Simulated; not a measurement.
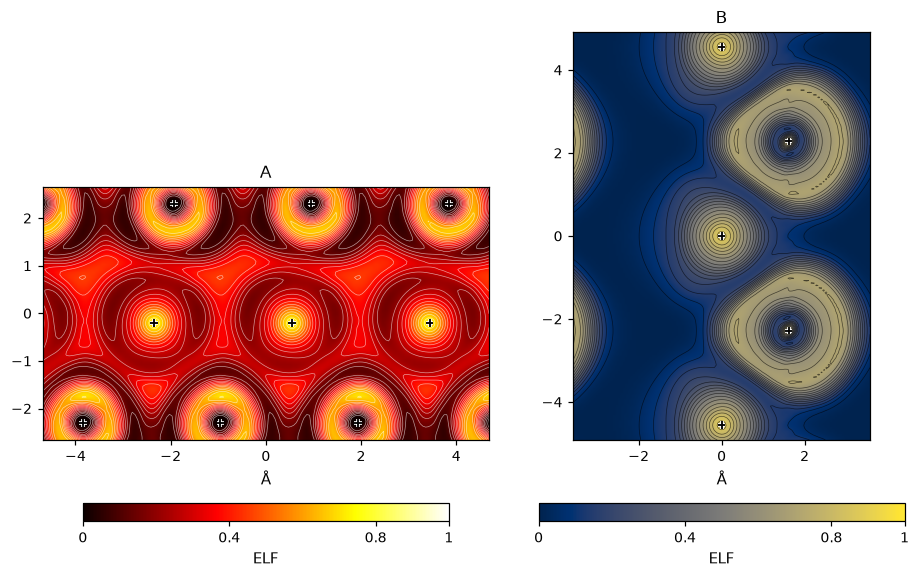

The electron localisation function of 2 systems, each on a plane through atoms (crosses mark nuclei in the plane).

Theory: DFT PBEsol, scalar-relativistic, plane waves, PAW.

System 1: TiNi, the (010) plane of the conventional cell. Space group P2₁/m; computed without spin polarisation.

```
Ti Ni
1.0
     2.89069    0.00000   -0.09992
     0.00000    3.97873    0.00000
    -0.82070    0.00000    4.64469
Ti Ni
2 2
Direct
  0.38831 0.75000 0.71559
  0.61169 0.25000 0.28441
  0.06192 0.75000 0.17077
  0.93808 0.25000 0.82923
```

System 2: AgI, the (110) plane of the conventional cell. Space group F-43m.

```xyz
8
Lattice="6.4502 0.0000 0.0000 0.0000 0.0000 -6.4502 0.0000 6.4502 0.0000" Properties=species:S:1:pos:R:3 pbc="T T T"
Ag    3.2251    0.0000   -3.2251
Ag    0.0000    3.2251   -3.2251
Ag    0.0000    0.0000    0.0000
Ag    3.2251    3.2251    0.0000
I     1.6125    1.6125   -4.8376
I     4.8376    4.8376   -4.8376
I     4.8376    1.6125   -1.6125
I     1.6125    4.8376   -1.6125
```

Match each panel to its system.

Answer. Panel A is system 1, TiNi: the plane holds Ti and Ni. Ti–Ni (2.52 Å): the ELF is about 0.25 at the midpoint: no shared electron pair shows on this line. Panel B is system 2, AgI: the plane holds Ag and I. Ag–I (2.79 Å): the ELF is about 0.35 at the midpoint and 0.15 at its lowest between the atoms.

Of two timed runs behind this (PBEsol cell relaxation; inputs of 2 to 4 atoms), the shorter took 6.7 s of wall time and the longer 6.5 min, on 1 to 4 threads of Intel Xeon 6975P-C (Granite Rapids) or Intel Xeon Platinum 8259CL (Skylake/Cascade Lake). Launch command of the longer: `dft run input.yaml --threads 1 --pin off --max-ram 2560MiB --backend cpu --events-out ev --progress --plain --runs-dir out`. The hosts were shared, and the program was a development build.
